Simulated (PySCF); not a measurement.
# H4C2O in PySCF: notebook

The runs below take H4C2O through atomic charges, with PBE, M06-2X, revTPSS+D4.

Everything below comes from runs of PySCF 2.14.0. Logs are shortened: lines on timing, memory, paths and dates and some standing lists are left out, and cuts for length are marked.

### Step 1. The molecule as given

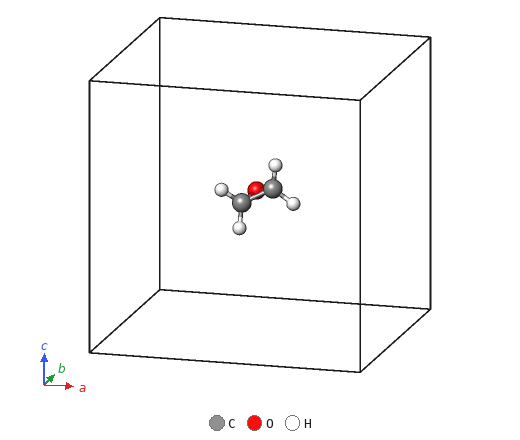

The structure, seen slightly off an axis (carbon grey, oxygen red, hydrogen white).

The cell was built by a generator and needn't be a form met in nature.

### Step 2. Atomic charges, PBE

Contents of run.py:

```python
import json
import numpy as np
from pyscf.pbc import gto, scf, dft, df
from pyscf.pbc.tools import pyscf_ase
from ase.io import read

atoms = read('H4C2O.cif')
cell = pyscf_ase.cell_from_ase(atoms)
cell.basis = 'def2-svp'
cell.exp_to_discard = 0
cell.precision = 1e-08
cell.max_memory = 2520  # MB
cell.verbose = 4
cell.build()

res = {}
kpts = cell.make_kpts([1, 1, 1])
mf = dft.KRKS(cell, kpts, xc='pbe')
mf = mf.density_fit()
mf.with_df._cderi_to_save = 'cderi.h5'
mf.with_df.build(j_only=False)
mf.conv_tol = 1e-07
mf.max_cycle = 60

mf.kernel()
res.update(converged=bool(mf.converged), e_tot=mf.e_tot, nelec=cell.nelectron, nao=cell.nao, mesh=list(map(int, cell.mesh)), a=cell.lattice_vectors().tolist(), coords=cell.atom_coords().tolist(),
           mo_energy=[np.real(x).tolist() for x in mf.mo_energy], mo_occ=[np.real(x).tolist() for x in mf.mo_occ])
res.update(kpts=cell.get_scaled_kpts(kpts).tolist())
res['parts'] = {k: float(np.real(v)) for k, v in mf.scf_summary.items() if np.isscalar(v)}
json.dump(res, open('results.json', 'w'))
if not mf.converged:
    raise SystemExit('SCF not converged')

print('levels (eV)')
for i, kp in enumerate(res['kpts'][:40]):
    print('k %7.4f %7.4f %7.4f  ' % tuple(kp), ' '.join('%.3f' % (x * 27.211386) for x in res['mo_energy'][i][:17]))

# Mulliken populations
dm, s = np.asarray(mf.make_rdm1()), np.asarray(mf.get_ovlp())
sites = cell.aoslice_by_atom()[:, 2:]
tot = np.einsum('kij,kji->i', dm, s).real / len(kpts)
res['mulliken'] = [cell.atom_charge(i) - tot[a0:a1].sum() for i, (a0, a1) in enumerate(sites)]
print('Mulliken charges', np.round(res['mulliken'], 5))
res['meta_lowdin'] = mf.mulliken_meta()[1].tolist()

# density on a uniform mesh
grids = dft.gen_grid.UniformGrids(cell)
grids.mesh = [61, 57, 61]
grids.build()
ni = dft.numint.KNumInt()
rho = [ni.get_rho(cell, x, grids, kpts) for x in [dm]]
np.save('rho.npy', np.reshape(rho, (-1, *grids.mesh)))
res['done'] = True
json.dump(res, open('results.json', 'w'))
```

Contents of H4C2O.cif:

```cif
data_H4C2O
_cell_length_a 12.00000000
_cell_length_b 11.00000000
_cell_length_c 12.00000000
_cell_angle_alpha 90.00000000
_cell_angle_beta 90.00000000
_cell_angle_gamma 90.00000000
_space_group_name_H-M_alt 'P1'
_space_group_name_Hall 'P 1'
_space_group_IT_number 1
loop_
_space_group_symop_operation_xyz
'x,y,z'
loop_
_atom_site_label
_atom_site_type_symbol
_atom_site_symmetry_multiplicity
_atom_site_Wyckoff_symbol
_atom_site_fract_x
_atom_site_fract_y
_atom_site_fract_z
_atom_site_occupancy
C1 C 1 a 0.4433000000 0.4590318200 0.4765416700 1
C2 C 1 a 0.5478416700 0.4987681800 0.5266000000 1
O1 O 1 a 0.4653500000 0.5838954500 0.4946583300 1
H1 H 1 a 0.4420750000 0.4306863600 0.3897750000 1
H2 H 1 a 0.3788083300 0.4199227300 0.5290916700 1
H3 H 1 a 0.5600916700 0.4888227300 0.6158916700 1
H4 H 1 a 0.6233583300 0.4995863600 0.4765750000 1
```

Potentials or basis: def2-svp (all-electron).

Command:

```console
> OMP_NUM_THREADS=2 python -u run.py > log
```

What it wrote:

```text
Discarded 0 diffused primitive functions, 0 contracted functions

PySCF version 2.14.0

[INPUT] verbose = 4
[INPUT] num. atoms = 7
[INPUT] num. electrons = 24
[INPUT] charge = 0
[INPUT] spin (= nelec alpha-beta = 2S) = 0
[INPUT] symmetry False subgroup None
[INPUT] Mole.unit = angstrom
[INPUT] Symbol           X                Y                Z      unit          X                Y                Z       unit  Magmom
[INPUT]  1 C      5.319600000000   5.049350020000   5.718500040000 AA   10.052587092236   9.541888644867  10.806398918914 Bohr   0.0
[INPUT]  2 C      6.574100040000   5.486449980000   6.319200000000 AA   12.423248591092  10.367887858325  11.941557326352 Bohr   0.0
[INPUT]  3 O      5.584200000000   6.422849950000   5.935899960000 AA   10.552608624796  12.137427344676  11.217225227217 Bohr   0.0
[INPUT]  4 H      5.304900000000   4.737549960000   4.677300000000 AA   10.024808118205   8.952671925844   8.838816002428 Bohr   0.0
[INPUT]  5 H      4.545699960000   4.619150030000   6.349100040000 AA    8.590127968846   8.728928484976  11.998060213065 Bohr   0.0
[INPUT]  6 H      6.721100040000   5.377050030000   7.390700040000 AA   12.701038331403  10.161151914784  13.966398944412 Bohr   0.0
[INPUT]  7 H      7.480299960000   5.495449960000   5.718900000000 AA   14.135718253995  10.384895355652  10.807154733775 Bohr   0.0

nuclear repulsion = 39.1311123009154
number of shells = 30
number of NR pGTOs = 100
number of NR cGTOs = 62
basis = def2-svp
ecp = {}
lattice vectors  a1 [22.676713495, 0.000000000, 0.000000000]
                 a2 [0.000000000, 20.786987370, 0.000000000]
                 a3 [0.000000000, 0.000000000, 22.676713495]
dimension = 3
low_dim_ft_type = None
Cell volume = 10689.4
exp_to_discard = 0
rcut = 19.991357747059048 (nimgs = [1 1 1])
precision = 1e-08
pseudo = None
ke_cutoff = 151878.38876179158
    = [3981 3649 3981] mesh (57830669289 PWs)

******** <class 'pyscf.pbc.df.df.GDF'> ********
auxbasis = def2-universal-jfit
exp_to_discard = 0
len(kpts) = 1
Drop 0 primitive fitting functions
make aux basis, num shells = 65, num cGTOs = 191
auxcell.rcut 15.069934447113994

******** <class 'pyscf.pbc.df.rsdf_builder._RSGDFBuilder'> ********
mesh = [35 31 35] (37975 PWs)
ke_cutoff = 10.278486144746037
omega = 0.3880199724974402
exclude_d_aux = True
exclude_dd_block = True
j2c_eig_always = False
has_long_range = True

******** <class 'pyscf.pbc.dft.krks.KRKS'> ********
method = KRKS
initial guess = minao
damping factor = 0
level_shift factor = 0
DIIS = <class 'pyscf.scf.diis.CDIIS'>
diis_start_cycle = 1
diis_space = 8
diis_damp = 0
SCF conv_tol = 1e-07
SCF conv_tol_grad = None
SCF max_cycles = 60
direct_scf = True
direct_scf_tol = 1e-13

******** PBC SCF flags ********
N kpts = 1
Exchange divergence treatment (exxdiv) = ewald
    madelung (= occupied orbital energy shift) = 0.1284725335167638
    Total energy shift due to Ewald probe charge = -1/2 * Nelec*madelung = -1.5416704022
DF object = <pyscf.pbc.df.df.GDF object>
XC functionals = pbe
small_rho_cutoff = 0
radial grids:
    Treutler-Ahlrichs [JCP 102, 346 (1995); DOI:10.1063/1.469408] (M4) radial grids

becke partition: Becke, JCP 88, 2547 (1988); DOI:10.1063/1.454033
pruning grids: <function nwchem_prune>
grids dens level: 3
symmetrized grids: False
atomic radii adjust function: <function treutler_atomic_radii_adjust>
Set gradient conv threshold to 0.000316228

******** <class 'pyscf.pbc.df.rsdf_builder._RSNucBuilder'> ********
mesh = [41 39 41] (65559 PWs)
ke_cutoff = 15.35428177178112
omega = 0.49358133991954745
exclude_d_aux = False
exclude_dd_block = True
j2c_eig_always = False
has_long_range = True
tot grids = 81550
cell vol = 10689.3618  sum(weights) = 10864.1263
nelec by numeric integration = 24.000014388847518
init E= -153.817690960933
  HOMO = -0.32532853577  LUMO = 0.00732326178047  gap/eV = 9.05192
nelec by numeric integration = 24.00001034265688
cycle= 1 E= -153.422482965471  delta_E= 0.395  |g|= 0.552  |ddm|= 2.64
  HOMO = -0.0637815722601  LUMO = 0.0646892816765  gap/eV = 3.49587
nelec by numeric integration = 24.000016753020475
cycle= 2 E= -153.169532436613  delta_E= 0.253  |g|= 1.24  |ddm|= 1.85
  HOMO = -0.208205704623  LUMO = 0.0668177743573  gap/eV = 7.48377
nelec by numeric integration = 24.000012348645484
cycle= 3 E= -153.482931045947  delta_E= -0.313  |g|= 0.111  |ddm|= 1.38
  HOMO = -0.21348368493  LUMO = 0.0587162927294  gap/eV = 7.40694
nelec by numeric integration = 24.00001224917624
cycle= 4 E= -153.485330316942  delta_E= -0.0024  |g|= 0.0502  |ddm|= 0.129
  HOMO = -0.208812554685  LUMO = 0.0603915845248  gap/eV = 7.32542
nelec by numeric integration = 24.000012339524616
cycle= 5 E= -153.485937774607  delta_E= -0.000607  |g|= 0.00803  |ddm|= 0.0519
  HOMO = -0.209332452385  LUMO = 0.0603650931683  gap/eV = 7.33884
nelec by numeric integration = 24.000012322848235
cycle= 6 E= -153.485951420254  delta_E= -1.36e-05  |g|= 0.000518  |ddm|= 0.00622
  HOMO = -0.209356944689  LUMO = 0.0603978231656  gap/eV = 7.34040
nelec by numeric integration = 24.000012322124242
cycle= 7 E= -153.485951488539  delta_E= -6.83e-08  |g|= 5.41e-05  |ddm|= 0.000701
  HOMO = -0.20937669157  LUMO = 0.0603920393408  gap/eV = 7.34078
nelec by numeric integration = 24.000012321757126
Extra cycle  E= -153.485951487537  delta_E= 1e-09  |g|= 8.56e-05  |ddm|= 0.00014
converged SCF energy = -153.485951487537
levels (eV)
k  0.0000  0.0000  0.0000   -510.411 -270.366 -270.362 -26.622 -16.006 -15.174 -12.305 -11.516 -9.473 -8.957 -7.259 -5.697 1.643 1.970 2.449 2.629 2.803
Mulliken charges [ 0.07669  0.07639 -0.30135  0.03711  0.03721  0.03696  0.03698]
 ** Mulliken pop on meta-lowdin orthogonal AOs **
 ** Mulliken pop  **
pop of  0 C 1s            1.99982
pop of  0 C 2s            0.97825
pop of  0 C 3s            0.00797
pop of  0 C 2px           1.06706
pop of  0 C 2py           0.81678
pop of  0 C 2pz           1.11496
pop of  0 C 3px           0.00584
pop of  0 C 3py           0.00856
pop of  0 C 3pz           0.00705
pop of  0 C 3dxy          0.00275
pop of  0 C 3dyz          0.00262
pop of  0 C 3dz^2         0.00183
pop of  0 C 3dxz          0.00127
pop of  0 C 3dx2-y2       0.00204
pop of  1 C 1s            1.99982
pop of  1 C 2s            0.97823
pop of  1 C 3s            0.00798
pop of  1 C 2px           0.95905
pop of  1 C 2py           0.93691
pop of  1 C 2pz           1.10305
pop of  1 C 3px           0.00993
pop of  1 C 3py           0.00400
pop of  1 C 3pz           0.00750
pop of  1 C 3dxy          0.00201
pop of  1 C 3dyz          0.00129
pop of  1 C 3dz^2         0.00202
pop of  1 C 3dxz          0.00265
pop of  1 C 3dx2-y2       0.00255
pop of  2 O 1s            1.99992
pop of  2 O 2s            1.71258
pop of  2 O 3s            0.00646
pop of  2 O 2px           1.44633
pop of  2 O 2py           1.38247
pop of  2 O 2pz           1.80299
pop of  2 O 3px           0.00331
pop of  2 O 3py           0.00214
pop of  2 O 3pz           0.00322
pop of  2 O 3dxy          0.00234
pop of  2 O 3dyz          0.00186
pop of  2 O 3dz^2         0.00147
pop of  2 O 3dxz          0.00039
pop of  2 O 3dx2-y2       0.00259
pop of  3 H 1s            0.88888
pop of  3 H 2s            0.00909
pop of  3 H 2px           0.00017
pop of  3 H 2py           0.00025
pop of  3 H 2pz           0.00111
pop of  4 H 1s            0.88885
pop of  4 H 2s            0.00909
pop of  4 H 2px           0.00069
pop of  4 H 2py           0.00030
pop of  4 H 2pz           0.00054
pop of  5 H 1s            0.88899
pop of  5 H 2s            0.00908
pop of  5 H 2px           0.00020
pop of  5 H 2py           0.00018
pop of  5 H 2pz           0.00114
pop of  6 H 1s            0.88898
pop of  6 H 2s            0.00908
pop of  6 H 2px           0.00080
pop of  6 H 2py           0.00020
pop of  6 H 2pz           0.00053
 ** Mulliken atomic charges  **
charge of    0C =     -0.01680
charge of    1C =     -0.01698
charge of    2O =     -0.36807
charge of    3H =      0.10050
charge of    4H =      0.10053
charge of    5H =      0.10040
charge of    6H =      0.10041
```

It took 27 s on 2 threads of Intel Xeon at 2.50GHz (Skylake/Cascade Lake), shared host; peak memory 1.9 GiB.

What came out:

- Free energy: -4176.5655 eV
- Gap between the frontier levels: 7.34 eV
- Meta-löwdin charges: C -0.02; O -0.37; H +0.10 e

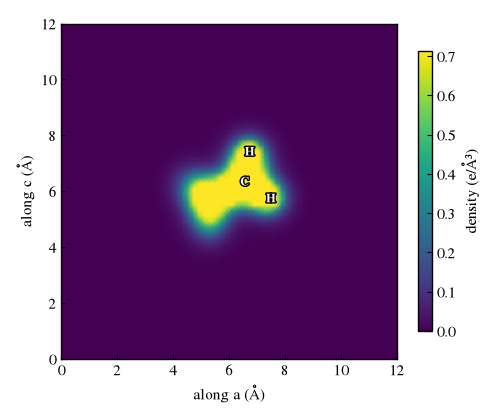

Electron density as the program wrote it (all-electron density sampled at the points) in the ac plane at y = 0.489 (fractional), which holds C and H.

Caveat: this is a molecule in a periodic box at the Γ point, so its band gap is the HOMO-LUMO gap; population charges move with the basis; the basis of atomic orbitals isn't converged, which shifts pressures, moduli and gaps.

### Step 3. Atomic charges, M06-2X

run.py, as its differences from that of step 2:

```diff
@@ -17,6 +17,5 @@
 kpts = cell.make_kpts([1, 1, 1])
-mf = dft.KRKS(cell, kpts, xc='pbe')
+mf = dft.KRKS(cell, kpts, xc='m062x', exxdiv='ewald')
 mf = mf.density_fit()
-mf.with_df._cderi_to_save = 'cderi.h5'
-mf.with_df.build(j_only=False)
+mf.with_df._cderi = 'cderi.h5'  # three-centre integrals saved by an earlier run on this cell, basis and mesh
 mf.conv_tol = 1e-07
@@ -44,10 +43,2 @@
 res['meta_lowdin'] = mf.mulliken_meta()[1].tolist()
-
-# density on a uniform mesh
-grids = dft.gen_grid.UniformGrids(cell)
-grids.mesh = [61, 57, 61]
-grids.build()
-ni = dft.numint.KNumInt()
-rho = [ni.get_rho(cell, x, grids, kpts) for x in [dm]]
-np.save('rho.npy', np.reshape(rho, (-1, *grids.mesh)))
 res['done'] = True
```

H4C2O.cif is that of step 2.

Potentials or basis: def2-svp (all-electron).

Command:

```console
> OMP_NUM_THREADS=2 python -u run.py > log
```

Wall time 19 s (2 threads of Intel Xeon at 2.50GHz (Skylake/Cascade Lake), shared host); peak memory 1.9 GiB.

The run converged. Its results:

* Free energy: -4179.7301 eV
* Gap between the frontier levels: 12.56 eV
* Meta-löwdin charges: C -0.00; O -0.40; H +0.10 e

Levels at points of the mesh, in eV from the valence-band top:
```tsv
k point	band 8	band 9	band 10	band 11	band 12	band 13	band 14	band 15	band 16	band 17
(0.00, 0.00, 0.00)	-5.70	-3.28	-2.76	-0.83	0.00	12.56	13.31	13.44	14.08	14.19
```

Caveat: this is a molecule in a periodic box at the Γ point, so its band gap is the HOMO-LUMO gap; population charges move with the basis; the basis of atomic orbitals isn't converged, which shifts pressures, moduli and gaps.

(Continued in part 2 of 2.)
